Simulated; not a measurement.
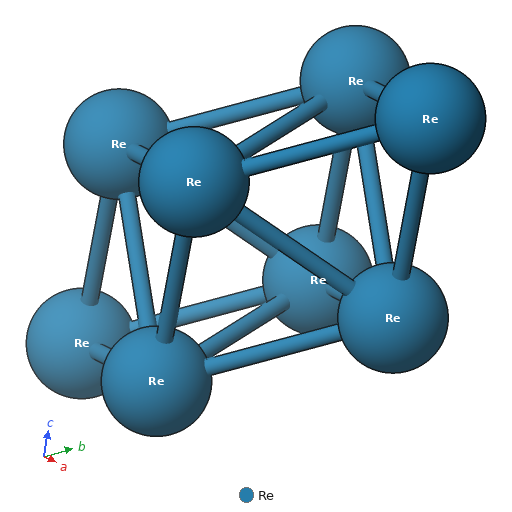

System: Re, space group Fm-3m (No. 225). The picture shows the cell.

The given structure:
```yaml
crystal:
  lattice:
    - [0.00000, 1.97500, 1.97500]
    - [1.97500, 0.00000, 1.97500]
    - [1.97500, 1.97500, 0.00000]
  atoms:
    - { symbol: Re, position: [0.00000, 0.00000, 0.00000] }
```

Calculation: deformation of a crystal at fixed volume, lengths along the axis scaled against those across it, fractional coordinates fixed, by plane-wave density functional theory with PAW datasets, free energies less that of the undisturbed cell, pressure positive in compression; scalar-relativistic. Level: PBEsol, no spin polarisation.

- wave cutoff: 420 eV
- k mesh: 22×22×22
- occupations: Gaussian
- smearing width: 0.15 eV
- k shift: (0, 0, 0) (mesh steps)
- start: as given
- path: tetragonal
- axis direction: (0, 0, 1) (Cartesian unit vector)

Predict the energy change and pressure against relative axial ratio. The relative axial ratio takes the values 0.650, 0.707, 0.780, 0.850, 0.920, 0.960, 1.000, 1.050, 1.100, 1.200, 1.300, 1.414, 1.500.

The energy change is 242 meV/atom at relative axial ratio 0.650 and 1191 meV/atom at 1.500; the lowest computed point is at relative axial ratio 1.000 (0 meV/atom); the curve passes over a maximum at 0.707 (247 meV/atom) and turns down again towards the edge of the range. The pressure goes from −15.9 GPa at relative axial ratio 0.650 to 12.5 GPa at 1.500, not monotonically, with a low of −18.5 GPa at 1.000, and changes sign near 1.38.

| axial ratio relative to the start | energy change (meV/atom) | pressure (GPa) |
| --- | --- | --- |
| 0.650 | 242 | −15.9 |
| 0.707 | 247 | −16.4 |
| 0.780 | 233 | −16.0 |
| 0.850 | 150 | −16.6 |
| 0.920 | 53 | −17.8 |
| 0.960 | 14 | −18.3 |
| 1.000 | 0 | −18.5 |
| 1.050 | 22 | −18.1 |
| 1.100 | 83 | −17.1 |
| 1.200 | 278 | −13.2 |
| 1.300 | 550 | −6.8 |
| 1.414 | 905 | 3.2 |
| 1.500 | 1191 | 12.5 |

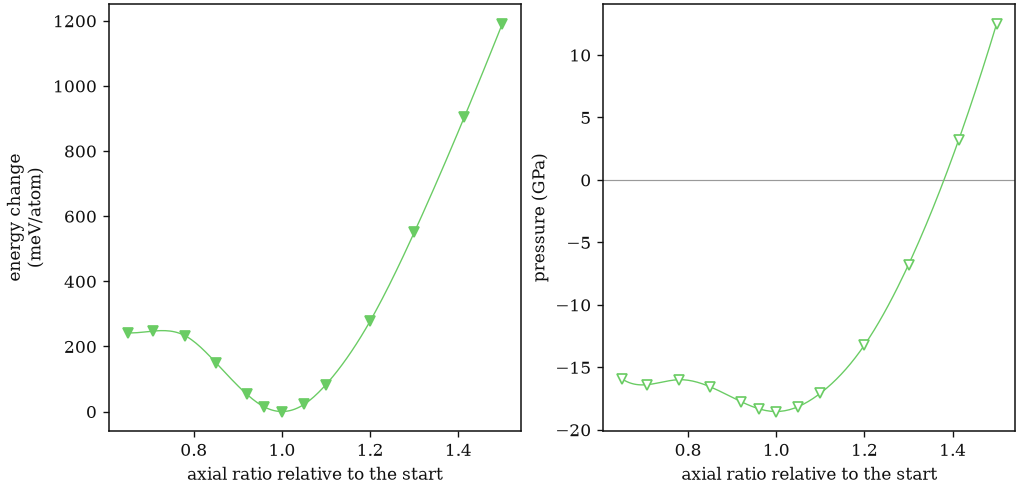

Keep in mind: reference crystal is not relaxed.

Run times: 13 of the runs behind this (PBEsol single point) took 5 to 12 s of wall time each (median 8.5 s), on one thread of Arm Neoverse V1. Launch command: `dft run input.yaml --threads 1 --pin off --max-ram 2560MiB --backend cpu --events-out ev --progress --plain --runs-dir out`. The hosts were shared, and the program was a development build.
